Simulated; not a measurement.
Structure data:

```cif
data_structure
_symmetry_space_group_name_H-M 'P 1'
_symmetry_Int_Tables_number 1
_cell_length_a 7.6303
_cell_length_b 7.6303
_cell_length_c 7.6303
_cell_angle_alpha 90.000
_cell_angle_beta 90.000
_cell_angle_gamma 90.000
_cell_volume 444.25
loop_
_atom_site_label
_atom_site_type_symbol
_atom_site_fract_x
_atom_site_fract_y
_atom_site_fract_z
_atom_site_occupancy
Zr1 Zr 0.50000 0.00000 0.50000 1
Zr2 Zr 0.25000 0.25000 0.25000 1
W1 W 0.12500 0.62500 0.12500 1
W2 W 0.12500 0.87500 0.37500 1
W3 W 0.37500 0.87500 0.12500 1
W4 W 0.37500 0.62500 0.37500 1
Zr3 Zr 0.50000 0.50000 0.00000 1
Zr4 Zr 0.25000 0.75000 0.75000 1
W5 W 0.12500 0.12500 0.62500 1
W6 W 0.12500 0.37500 0.87500 1
W7 W 0.37500 0.37500 0.62500 1
W8 W 0.37500 0.12500 0.87500 1
Zr5 Zr 0.00000 0.00000 0.00000 1
Zr6 Zr 0.75000 0.25000 0.75000 1
W9 W 0.62500 0.62500 0.62500 1
W10 W 0.62500 0.87500 0.87500 1
W11 W 0.87500 0.87500 0.62500 1
W12 W 0.87500 0.62500 0.87500 1
Zr7 Zr 0.00000 0.50000 0.50000 1
Zr8 Zr 0.75000 0.75000 0.25000 1
W13 W 0.62500 0.12500 0.12500 1
W14 W 0.62500 0.37500 0.37500 1
W15 W 0.87500 0.37500 0.12500 1
W16 W 0.87500 0.12500 0.37500 1
```

Describe what this structure looks like.

The formula is ZrW2. The structure has Fd-3m (No. 227) symmetry and a face-centred cubic lattice. The arrangement is known as cubic Laves phase (C15, MgCu₂ type). The cell has 24 atoms, namely 8 Zr, 16 W. Zr bonds to twelve W and four Zr (3.16 Å to W, 3.30 Å to Zr). Each W has six Zr and six W (3.16 Å to Zr, 2.70 Å to W). The bonds build a three-dimensional framework.

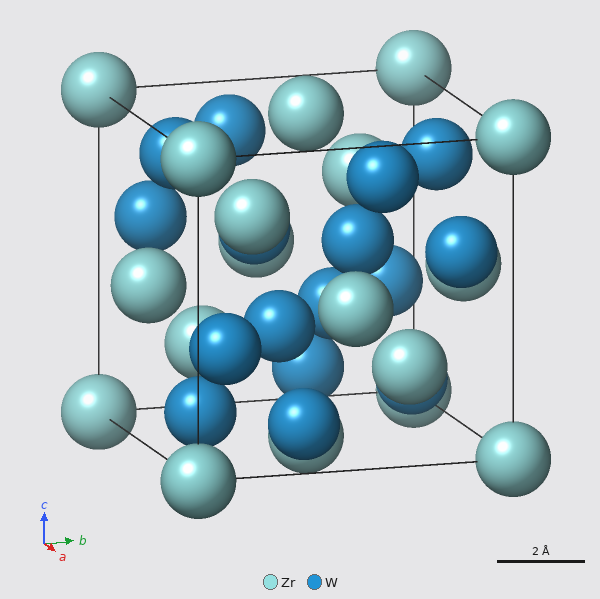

A spheres-only picture of a crystal structure, seen slightly off an axis. The parallelepiped is the conventional unit cell. Colours: zirconium light teal, tungsten blue.

The cell started as a structure as deposited in the Crystallography Open Database. The picture shows the end point of a geometry optimisation with DFT r2SCAN, scalar-relativistic, plane waves, PAW.

Run time: the r2SCAN cell relaxation behind this (6 atoms in its input) took 85 s (wall time) on one thread of Arm Neoverse V2. Launch command: `dft run input.yaml --threads 1 --pin off --max-ram 2560MiB --backend cpu --events-out ev --progress --plain --runs-dir out`. The host was shared, and the program was a development build.
